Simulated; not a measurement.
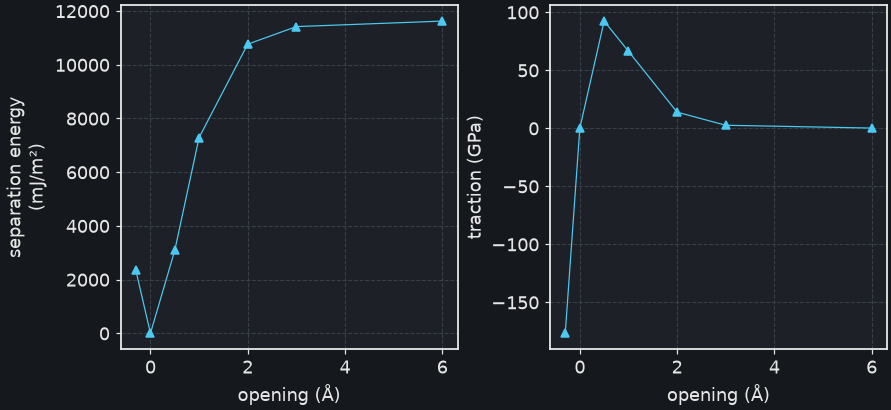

The plot gives the computed separation energy and traction against opening for TaN, space group P-6m2 (No. 187).

The given structure:
```yaml
crystal:
  lattice:
    - [-1.46808, -2.54278, 0.00000]
    - [1.46808, -2.54278, 0.00000]
    - [0.00000, 0.00000, 8.65386]
  atoms:
    - { symbol: Ta, position: [0.66667, 0.66667, 0.08332] }
    - { symbol: Ta, position: [0.66667, 0.66667, 0.41665] }
    - { symbol: Ta, position: [0.66667, 0.66667, 0.74998] }
    - { symbol: N, position: [0.00000, 0.00000, 0.91665] }
    - { symbol: N, position: [0.00000, 0.00000, 0.24998] }
    - { symbol: N, position: [0.00000, 0.00000, 0.58332] }
```

How it was computed, with an electronic-structure code: rigid opening of a crystal across a plane by lengthening cell vector c along the normal, one cut a cell, unrelaxed, by plane-wave density functional theory with PAW datasets, free energies less that of the undisturbed cell; scalar-relativistic. Level: r2SCAN, no spin polarisation.

- wave cutoff: 500 eV
- k mesh: 23×23×7
- occupations: Gaussian
- smearing width: 0.15 eV
- k shift: (0, 0, 0) (mesh steps)
- start: relaxed
- height of the cut: 0 (fraction of cell vector c)

Q: What work of separation does the curve reach?

A: The energy levels off at about 11600 mJ/m², the work of separating the two rigid halves, or 5810 mJ/m² for each new face on average.

Q: Is the starting structure at a minimum along this coordinate?

A: Yes: the energy rises on both sides of the starting structure, which is therefore a minimum along this path.

Q: Read off the course of the traction.

A: It goes from −177 GPa at opening −0.3 Å to 0 GPa at 6.0 Å, not monotonically, with a high of 92 GPa at 0.5 Å.

Time and hardware: 7 of the runs behind this (r2SCAN single point; inputs of 6 atoms) needed 58 s to 2.8 min of wall time each (median 94 s), on 2 threads of Arm Neoverse V1. Launch command: `dft run input.yaml --threads 2 --pin off --max-ram 5120MiB --backend cpu --events-out ev --progress --plain --runs-dir out`. The hosts were shared, so the times are rough. The program was a development build.
